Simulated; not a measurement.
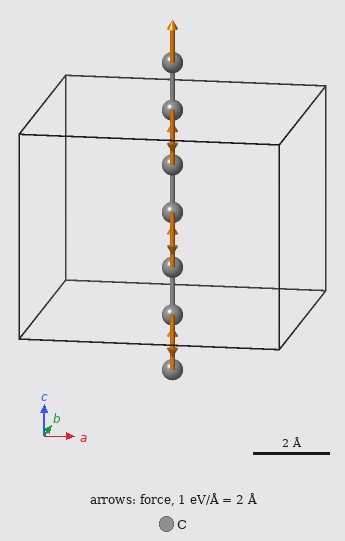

Starting geometry of a wire of composition C with the computed forces as orange arrows. A ball-and-stick model of the 2 repeat of the cell, with the vacuum cut short, seen slightly off an axis.

Case: dimerised chain of atoms.

The calculation used DFT PBE, scalar-relativistic, plane waves, PAW.

The input:
```yaml
crystal:
  lattice:
    - [9.0, 0.0, 0.0]
    - [0.0, 9.3, 0.0]
    - [0.0, 0.0, 2.7836882773]
  atoms:
    - { symbol: C, position: [0.5, 0.5, 0.0], spin: 0.5 }
    - { symbol: C, position: [0.5, 0.5, 0.465], spin: 0.5 }
basis:
  ecutwfc: 420
kpoints:
  mp_grid: { grid: [1, 1, 23] }
hamiltonian:
  xc: pbe
scf:
  occupations: { method: gaussian, width: 0.05 }
output:
  forces: true
  stress: true
  eigenvalues: true
  populations: true
  write_density: true
  write_potential: true
  elf: true
  volumetric_format: npy
magnetization:
  spin_polarized: true
relax:
  adjacent_minimum: "off"
  f_tol: 0.01
  max_steps: 45
  cell: { fix: [a, b, alpha, beta, gamma], stress_tol: 0.03 }
```

Run as
```bash
dft run input.yaml --threads 2 --pin off --max-ram 5120MiB --backend cpu --events-out ev --progress --plain --runs-dir out
```

> Is this structure relaxed? If not, where do the atoms go?

It isn't relaxed: the largest force vector, on C atoms, is 0.58 eV/Å. The atoms end up moving mostly along the starting forces (cosine between the two patterns 1.00). The largest moves relative to the structure's centre, 0.045 Å, are those of C1 and C2. Along the periodic axis the drawn cell goes c 5.567 → 5.130 Å (−7.9 %). Some distances before and after: C1–C2 1.489 → 1.283 Å, C1–C2 (another image) 1.294 → 1.282 Å. After 4 accepted moves (5 points after the start) the energy has fallen by 0.710 eV per cell of the calculation. The largest force component goes from 0.58 to 0.0083 eV/Å. At 1 point the geometry stayed and the basis and grid were re-selected for the new cell (energy shift of 2.4 meV per cell of the calculation at most each time). The program noted that the starting moments weren't kept. Cost: 8.3 s on 2 threads of Intel(R) Xeon(R) 6975P-C (Granite Rapids), with other jobs on the host, peak memory 0.49 GiB.
